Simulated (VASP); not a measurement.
**A series of single points on NiO₂**

System: NiO₂ (P-3m1, 3 atoms in the cell).
Method: Kohn-Sham DFT of a periodic cell, PBE, VASP PAW PBE potentials, recommended, spin-polarised (VASP 6.6.1).

The 7 runs differ only in the geometry, by an even scaling of the cell at fixed fractional positions. The structure derives from a Materials Project entry.

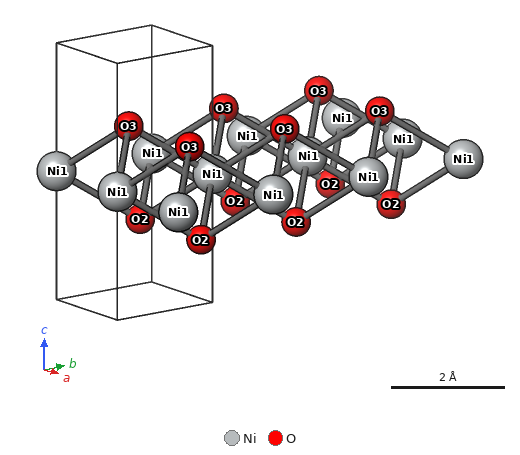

Figure 1. The structure of run 4 (ball-and-stick view of the cell of the calculation, repeated 2 × 3 × 1, seen slightly off an axis; atoms are numbered from 1 in the order of the input).

### INCAR of run 4
```
SYSTEM = NiO2
PREC = Accurate
ENCUT = 520
EDIFF = 1E-7
ISMEAR = -1
SIGMA = 0.05
LREAL = .FALSE.
LASPH = .TRUE.
NELM = 150
ALGO = Normal
ISIF = 2
LWAVE = .FALSE.
LCHARG = .FALSE.
ISPIN = 2
MAGMOM = 1 0 0
LORBIT = 11
LMAXMIX = 4
GGA = PE
NBANDS = 22
```

### KPOINTS of run 4
```
Automatic mesh
0
G
  11 11 6
  0 0 0
```

### POSCAR of run 4
```
NiO2
1.0
    2.7987818650      0.0000000000      0.0000000000
   -1.3993909325      2.4238161948      0.0000000000
    0.0000000000      0.0000000000      4.6182730000
Ni O
1 2
Direct
    0.0000000000      0.0000000000      0.5000000000
    0.3333333333      0.6666666667      0.2939610000
    0.6666666667      0.3333333333      0.7060390000
```

Command:
```bash
cat potpaw_PBE.64/Ni/POTCAR potpaw_PBE.64/O/POTCAR > POTCAR
mpirun -np 1 vasp_std > vasp.out
```

Run 6 has the same physical settings and fractional positions; its lattice vectors (Å) are:
```
   2.835612    0.000000    0.000000
  -1.417806    2.455712    0.000000
   0.000000    0.000000    4.679047
```

### Results, with one run withheld

| run | volume per atom (Å³) | free energy per atom, from the lowest run given (meV) | pressure (GPa) | gap on the mesh (eV) |
| --- | --- | --- | --- | --- |
| 1 | 9.816 | 43.40 | 17.65 | 1.00 |
| 2 | 10.025 | 23.53 | 12.42 | 0.98 |
| 3 | 10.234 | 10.11 | 7.74 | 0.96 |
| 4 | 10.443 | 2.47 | 3.57 | 0.93 |
| 5 | 10.652 | 0.00 | −0.19 | 0.91 |
| 6 | 10.861 | ? | ? | ? |
| 7 | 11.070 | 8.51 | −6.45 | 0.87 |

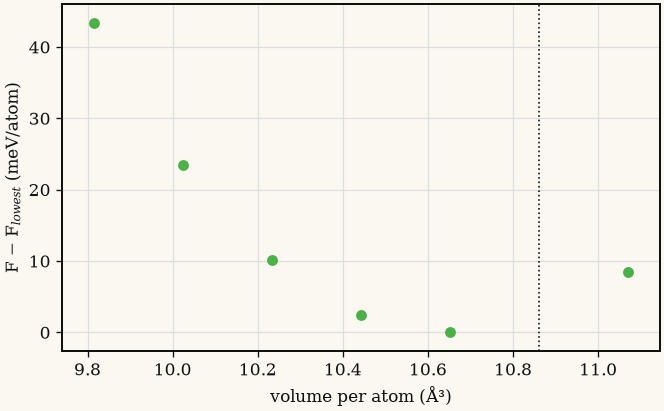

Figure 2. Free energy per atom of the runs given; the dotted line marks run 6.

Estimate the energy of run 6 from the others.

A cubic polynomial in V^(−2/3) (the Birch–Murnaghan form), fitted to the 6 runs given, misses them by under 0.01 meV per atom. With x = V^(−2/3) − 0.21043 Å⁻², it reads F = 4.8687 + 2498.8 x + 3.2236e+05 x² + 4.3095e+05 x³ (meV per atom). At run 6 it gives 2.18 meV per atom, and the run itself gives 2.19. The slope of the fit gives a pressure −dF/dV of −3.32 GPa there, and the run prints −3.55 GPa. The two needn't agree exactly: the fit is approximate, and the printed stress carries an error of its own. The fit has its minimum at 10.655 Å³ per atom, where V d²F/dV² gives 181 GPa. Cell shape and fractional positions are held, so this is the stiffness under even scaling; the relaxed bulk modulus wasn't computed and can be far lower in a crystal of layers, chains or molecules like this one. The gap on the mesh goes, without turning, from 1.00 eV in run 1 to 0.87 eV in run 7; run 6 has 0.89 eV. These are gaps of this functional on this mesh, which can miss the band edges; they aren't the measured gap.

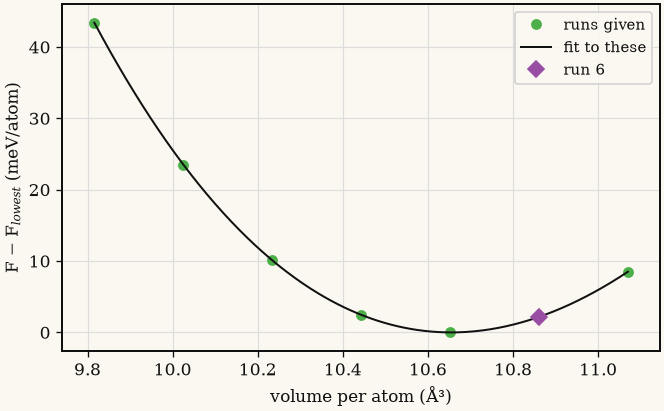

Figure 3. The fit and the withheld run.

### OSZICAR and lines of OUTCAR (run 6)
```
N       E                     dE             d eps       ncg     rms          rms(c)
DAV:   1     0.156225973397E+03    0.15623E+03   -0.10875E+04  7566   0.116E+03
DAV:   2    -0.121884808879E+02   -0.16841E+03   -0.15404E+03  7832   0.288E+02
DAV:   3    -0.251538383746E+02   -0.12965E+02   -0.12750E+02  8810   0.847E+01
DAV:   4    -0.253009565081E+02   -0.14712E+00   -0.14707E+00  8078   0.922E+00
DAV:   5    -0.253030749291E+02   -0.21184E-02   -0.21184E-02  8926   0.114E+00    0.278E+01
DAV:   6    -0.331088701838E+02   -0.78058E+01   -0.34709E+01  9114   0.140E+02    0.492E+01
DAV:   7    -0.175350718811E+02    0.15574E+02   -0.16146E+01  8690   0.859E+01    0.702E+00
DAV:   8    -0.174904317965E+02    0.44640E-01   -0.21927E+00 10264   0.247E+01    0.368E+00
DAV:   9    -0.175802739734E+02   -0.89842E-01   -0.53551E-01  9800   0.206E+01    0.354E+00
DAV:  10    -0.174541545428E+02    0.12612E+00   -0.14504E-01  8496   0.103E+01    0.797E-01
DAV:  11    -0.174495435915E+02    0.46110E-02   -0.28297E-02 10250   0.389E+00    0.339E-01
DAV:  12    -0.174493236528E+02    0.21994E-03   -0.70284E-03  8338   0.127E+00    0.765E-02
DAV:  13    -0.174493455922E+02   -0.21939E-04   -0.52244E-04  9050   0.178E-01    0.402E-02
DAV:  14    -0.174493426629E+02    0.29293E-05   -0.36205E-05  8454   0.725E-02    0.129E-02
DAV:  15    -0.174493433996E+02   -0.73671E-06   -0.38623E-06  8700   0.181E-02    0.383E-03
DAV:  16    -0.174493432984E+02    0.10121E-06   -0.34084E-07  8532   0.540E-03    0.269E-03
DAV:  17    -0.174493431685E+02    0.12991E-06   -0.12165E-07  7096   0.831E-03    0.906E-04
DAV:  18    -0.174493431282E+02    0.40229E-07   -0.47954E-08  6546   0.176E-03
   1 F= -.17449343E+02 E0= -.17449340E+02  d E =-.658687E-05  mag=     0.0000
[... from OUTCAR:]
  free energy    TOTEN  =       -17.44934313 eV
  energy without entropy =      -17.44933654  energy(sigma->0) =      -17.44933983
 E-fermi :   2.7064     XC(G=0): -10.5836     alpha+bet :-10.0939
  free  energy   TOTEN  =       -17.4493431282 eV
  energy  without entropy=      -17.4493365414  energy(sigma->0) =      -17.44933983
```

Notes: Semilocal DFT without U tends to delocalise the d electrons of such compounds and to underestimate the gap.

Wall time of the runs with 3 atoms in the input: PBE single point, 75 s; PBE equation of state (6 runs), 81 to 96 s each. They ran on one MPI rank of Intel Xeon Platinum 8488C (Sapphire Rapids). Each time covers all that its run computed. The hosts were shared with other jobs, which can slow a run.
